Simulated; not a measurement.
System: Ge₂Sb₂Te₅, space group P-3m1 (No. 164).

The given structure:
```yaml
crystal:
  lattice:
    - [-4.26383, 0.00000, 0.00000]
    - [-2.13191, -3.69258, 0.00000]
    - [0.00000, 0.00000, 18.06574]
  atoms:
    - { symbol: Ge, position: [0.00000, 0.00000, 0.49268] }
    - { symbol: Ge, position: [0.00000, 0.00000, 0.82852] }
    - { symbol: Sb, position: [0.33333, 0.33333, 0.27286] }
    - { symbol: Sb, position: [0.66667, 0.66667, 0.04834] }
    - { symbol: Te, position: [0.00000, 0.00000, 0.16060] }
    - { symbol: Te, position: [0.33333, 0.33333, 0.95167] }
    - { symbol: Te, position: [0.66667, 0.66667, 0.36953] }
    - { symbol: Te, position: [0.33333, 0.33333, 0.57100] }
    - { symbol: Te, position: [0.66667, 0.66667, 0.75020] }
```

Calculation: rigid slide of a crystal across a plane by tilting cell vector c, one fault a cell, unrelaxed, by plane-wave density functional theory with PAW datasets, free energies less that of the undisturbed cell; scalar-relativistic. Level: PBE, no spin polarisation.

```tsv
setting	value
wave cutoff	420 eV
k mesh	11×11×3
occupations	Gaussian
smearing width	0.15 eV
k shift	(0, 0, 0) (mesh steps)
start	relaxed
height of the cut	0 (fraction of cell vector c)
slip vector	(1, 1) (multiples of cell vectors a and b)
```

Predict the fault energy and shear traction against slip. The slip takes the values 0.0000, 0.1667, 0.3333, 0.5000, 0.6667.

The highest fault energy among the points, the barrier to rigid slip along this vector, is 18000 mJ/m² at slip 0.667; a local minimum of 428 mJ/m² at slip 0.333 marks a metastable stacking fault. The shear traction goes from 0.00 GPa at slip 0.0000 to −0.09 GPa at 0.6667, not monotonically, with a high of 91.53 GPa at 0.5000.

| slip (fraction of the slip vector) | fault energy (mJ/m²) | shear traction (GPa) |
| --- | --- | --- |
| 0.0000 | 0.0 | 0.00 |
| 0.1667 | 710.0 | 2.68 |
| 0.3333 | 427.9 | −0.01 |
| 0.5000 | 4124.5 | 91.53 |
| 0.6667 | 17984.7 | −0.09 |

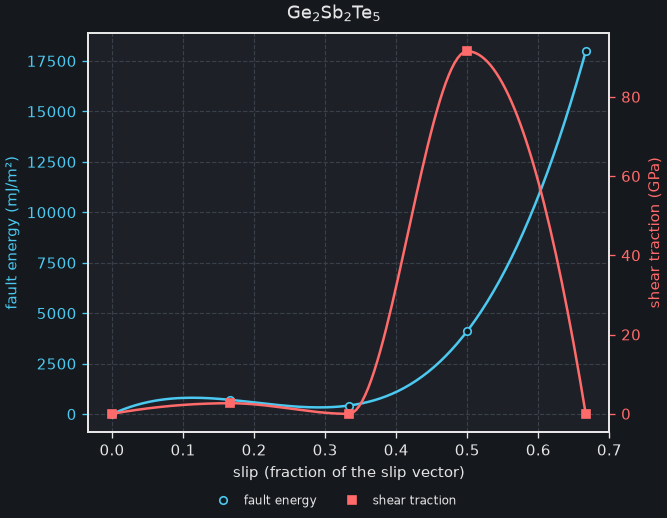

Note: atoms far too close at some points of the scan; odd k mesh can miss points on the zone edge.

Run times: 5 of the runs behind this (PBE single point; inputs of 9 atoms) took 34 s to 2 min of wall time each (median 1.8 min), on 2 threads of Arm Neoverse V2. Launch command: `dft run input.yaml --threads 2 --pin off --max-ram 5120MiB --backend cpu --events-out ev --progress --plain --runs-dir out`. The hosts were shared, so the times are rough. The program was a development build.
